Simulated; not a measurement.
Consider YbIn$_{4}$Ni.

The calculation's input:

```
crystal:
  lattice:
    - [2.20630578, -8.33058522, 0.0]
    - [2.20630578, 8.33058522, 0.0]
    - [0.0, 0.0, 7.30217984]
  atoms:
    - { symbol: Yb, position: [0.87542, 0.12458, 0.25] }
    - { symbol: Yb, position: [0.12458, 0.87542, 0.75] }
    - { symbol: In, position: [0.5, 0.5, 0.0] }
    - { symbol: In, position: [0.5, 0.5, 0.5] }
    - { symbol: In, position: [0.07194, 0.92806, 0.25] }
    - { symbol: In, position: [0.92806, 0.07194, 0.75] }
    - { symbol: In, position: [0.68696, 0.31304, 0.04844] }
    - { symbol: In, position: [0.31304, 0.68696, 0.54844] }
    - { symbol: In, position: [0.31304, 0.68696, 0.95156] }
    - { symbol: In, position: [0.68696, 0.31304, 0.45156] }
    - { symbol: Ni, position: [0.22602, 0.77398, 0.25] }
    - { symbol: Ni, position: [0.77398, 0.22602, 0.75] }
basis:
  ecutwfc: 500
kpoints:
  mp_grid: { grid: [8, 8, 4] }
hamiltonian:
  xc: r2scan
scf:
  occupations: { method: gaussian, width: 0.05 }
output:
  forces: true
  stress: true
  eigenvalues: true
  write_density: true
  write_potential: true
  elf: true
  volumetric_format: npy
relax:
  adjacent_minimum: "off"
  f_tol: 0.005
  max_steps: 80
  cell: { stress_tol: 0.05 }
```

Command:

```sh
dft run input.yaml --threads 8 --pin off --max-ram 14336MiB --backend cpu --events-out ev --progress --plain --runs-dir out
```

Below, planes, directions and counts refer to the conventional cell (a = 4.38 Å, b = 16.50 Å, c = 7.28 Å, α = 90.00°, β = 90.00°, γ = 90.00°).

The fields are those of the run's last geometry, not of the input's.

Space group Cmcm; computed without spin polarisation; no Hubbard U on the f states and no spin–orbit coupling.

Level of theory: DFT r2SCAN, scalar-relativistic, plane waves, PAW.

### Predict the valence pseudo-density and electron localisation function between the atoms.

In–Ni (2.56 Å): the density is about 0.36 e/Å³ at the midpoint; the ELF is about 0.30 at the midpoint.
Yb–In (3.24 Å): ρ at the midpoint is about 0.15 e/Å³; the ELF is about 0.30 at the midpoint and 0.10 at its lowest between the atoms: no localised pair shows between them.
Yb–Ni (3.29 Å): the density is about 0.12 e/Å³ at the midpoint; the ELF is about 0.20 at the midpoint; no shared electron pair shows on this line.

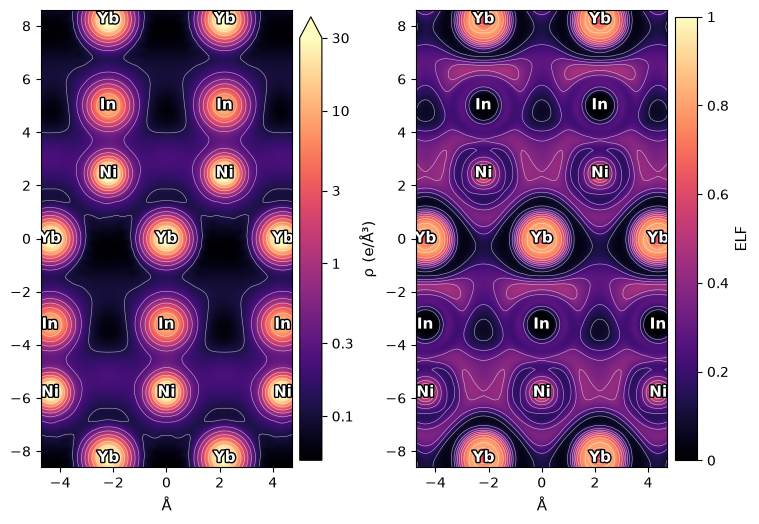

Computed valence pseudo-density and electron localisation function on the (001) plane of the conventional cell, in this order. 

Core electrons are frozen (PAW), and the valence fields are smoothed inside the atomic spheres.

Timing: the r2SCAN cell relaxation behind this (12 atoms in its input) took 4.6 min of wall time on 8 threads of Arm Neoverse V2, with a peak memory of 3.8 GiB. The host was shared, and the program was a development build.
